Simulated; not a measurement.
**MgSi₃₂ (cell charge +2, with a compensating background) (cell with a defect): density, localisation and related maps**

Input file:

```
crystal:
  lattice:
    - [5.470093659, -5.470093659, -5.470093659]
    - [-5.470093659, -5.470093659, 5.470093659]
    - [-5.470093659, 5.470093659, -5.470093659]
  atoms:
    - { symbol: Si, position: [0.5, 0.75, 0.0] }
    - { symbol: Si, position: [0.5, 0.0, 0.75] }
    - { symbol: Si, position: [0.5, 0.25, 0.5] }
    - { symbol: Si, position: [0.25, 0.75, 0.25] }
    - { symbol: Si, position: [0.5, 0.5, 0.25] }
    - { symbol: Si, position: [0.25, 0.0, 0.0] }
    - { symbol: Si, position: [0.25, 0.25, 0.75] }
    - { symbol: Si, position: [0.0, 0.75, 0.5] }
    - { symbol: Si, position: [0.25, 0.5, 0.5] }
    - { symbol: Si, position: [0.0, 0.0, 0.25] }
    - { symbol: Si, position: [0.0, 0.25, 0.0] }
    - { symbol: Si, position: [0.75, 0.75, 0.75] }
    - { symbol: Si, position: [0.0, 0.5, 0.75] }
    - { symbol: Si, position: [0.75, 0.0, 0.5] }
    - { symbol: Si, position: [0.75, 0.25, 0.25] }
    - { symbol: Si, position: [0.75, 0.5, 0.0] }
    - { symbol: Si, position: [0.25, 0.75, 0.0] }
    - { symbol: Si, position: [0.25, 1.0, 0.75] }
    - { symbol: Si, position: [0.25, 0.25, 0.5] }
    - { symbol: Si, position: [0.0, 0.75, 0.25] }
    - { symbol: Si, position: [0.25, 0.5, 0.25] }
    - { symbol: Si, position: [1.0, 1.0, 1.0] }
    - { symbol: Si, position: [0.0, 0.25, 0.75] }
    - { symbol: Si, position: [0.75, 0.75, 0.5] }
    - { symbol: Si, position: [0.0, 0.5, 0.5] }
    - { symbol: Si, position: [0.75, 1.0, 0.25] }
    - { symbol: Si, position: [0.75, 0.25, 0.0] }
    - { symbol: Si, position: [0.5, 0.75, 0.75] }
    - { symbol: Si, position: [0.75, 0.5, 0.75] }
    - { symbol: Si, position: [0.5, 1.0, 0.5] }
    - { symbol: Si, position: [0.5, 0.25, 0.25] }
    - { symbol: Si, position: [0.5, 0.5, 0.0] }
    - { symbol: Mg, position: [0.5061337155, 0.496099977, 0.5129661686] }
total_charge: 2
basis:
  ecutwfc: 420
  xc_grid: 2
kpoints:
  mp_grid: { grid: [2, 2, 2], shift: [0.5, 0.5, 0.5] }
hamiltonian:
  xc: pbe
scf:
  occupations: { method: gaussian, width: 0.02 }
output:
  forces: true
  stress: false
  eigenvalues: true
  write_density: true
  write_potential: true
  elf: true
  volumetric_format: npy
relax:
  adjacent_minimum: "off"
  f_tol: 0.02
  max_steps: 60
```

Launched as:

```sh
dft run input.yaml --threads 4 --pin off --max-ram 10240MiB --backend cpu --events-out ev --progress --plain --runs-dir out
```

The fields are those of the run's last geometry, not of the input's.

The calculation used an electronic-structure code, DFT PBE, scalar-relativistic, plane waves, PAW.

Core electrons are frozen (PAW), and the valence fields are smoothed inside the atomic spheres.

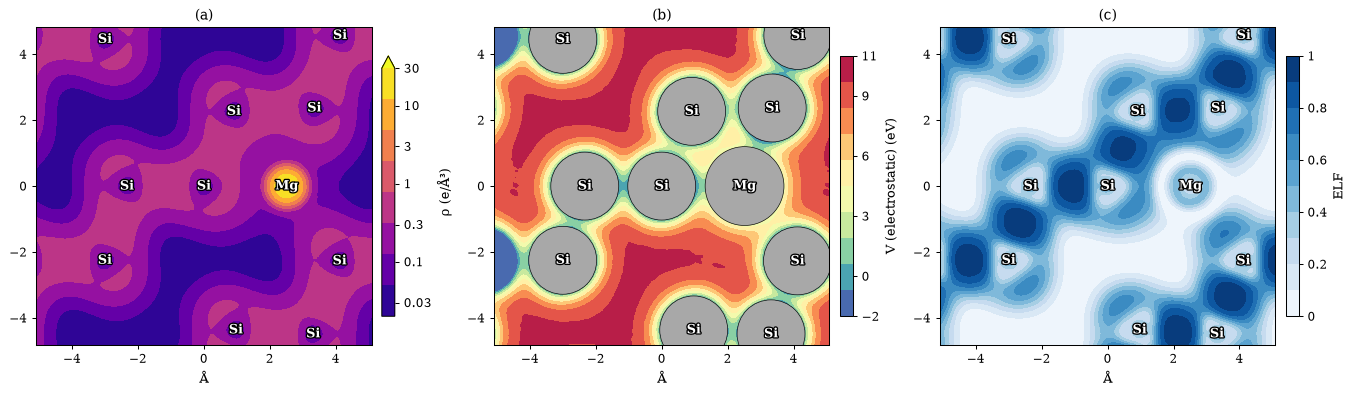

Figure 1. (a) valence pseudo-density; (b) electrostatic potential (local pseudopotential plus Hartree) felt by an electron; (c) electron localisation function on the (101̄) plane of the calculation cell. Grey discs cover the atomic cores in the potential map.

Interpret the plot.

- Atoms in the plane: Si and Mg.
- Si–Si (2.34 Å): the density is about 0.57 e/Å³ at the midpoint; the ELF peaks at about 0.95 between the atoms.
- Mg–Si (2.51 Å): ρ at the midpoint is about 0.25 e/Å³; the ELF peaks at about 0.60 in the valence shell of Si, 1.0 Å from its nucleus, and is about 0.50 at the midpoint.
- Si–Si (2.44 Å): ρ is about 0.5 e/Å³ halfway; the ELF peaks at about 0.95 between the atoms.
- Mg–Si (2.78 Å): ρ at the midpoint is about 0.22 e/Å³; the ELF peaks at about 0.70 in the valence shell of Si, 1.0 Å from its nucleus, and is about 0.55 at the midpoint.
- Between the atoms the lowest density in this plane is 0.02 e/Å³.
- Outside the cores the potential energy rises away from the atoms and is highest about 2.2 Å from the nearest atoms; its zero is arbitrary.

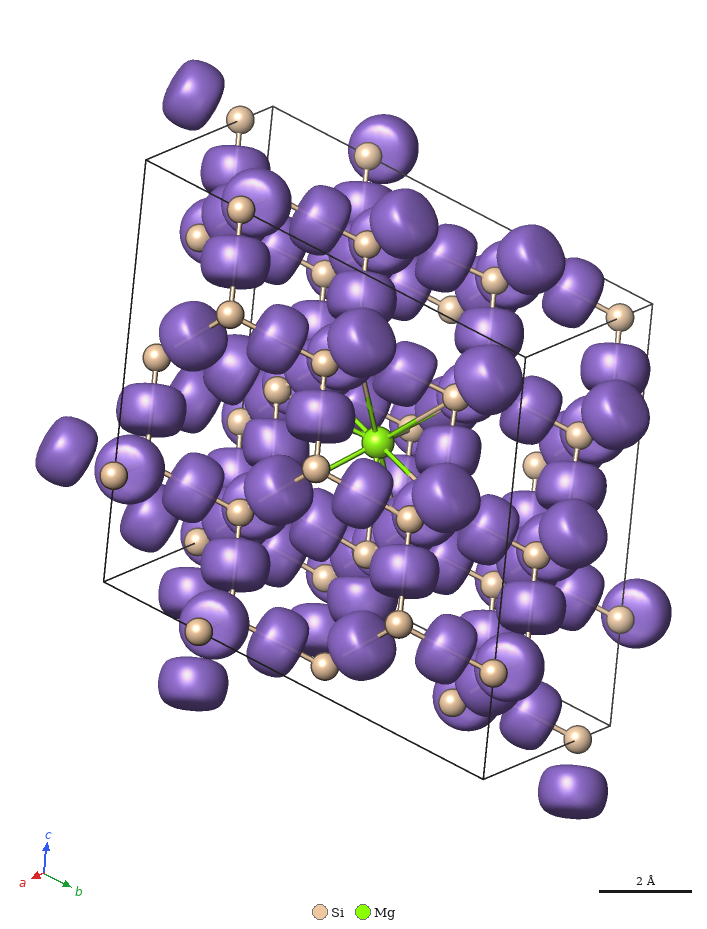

Figure 2. Isosurface of the ELF at 0.75 (purple), seen slightly off an axis. Only the valence region is drawn (cores and ρ < 0.01 e/Å³ removed). Sticks mark near contacts.

Identify the bonds, lone pairs and shells in this picture.

The surface consists of 64 regions between bonded Si–Si atoms (shared pairs), counted in one cell of 33 atoms. Regions shared between cells count once.

Does the calculation make it a metal, or give it a gap?

It is gapped, with a Kohn–Sham gap of 1.2 eV at the computed k-points, an upper bound to the gap of this method.

Time and hardware: a run of the PBE relaxation behind this (33 atoms in its input) needed 60 s on 4 threads of Arm Neoverse V1, with a peak memory of 1.5 GiB. The host was shared, so the time is rough. The program was a development build.
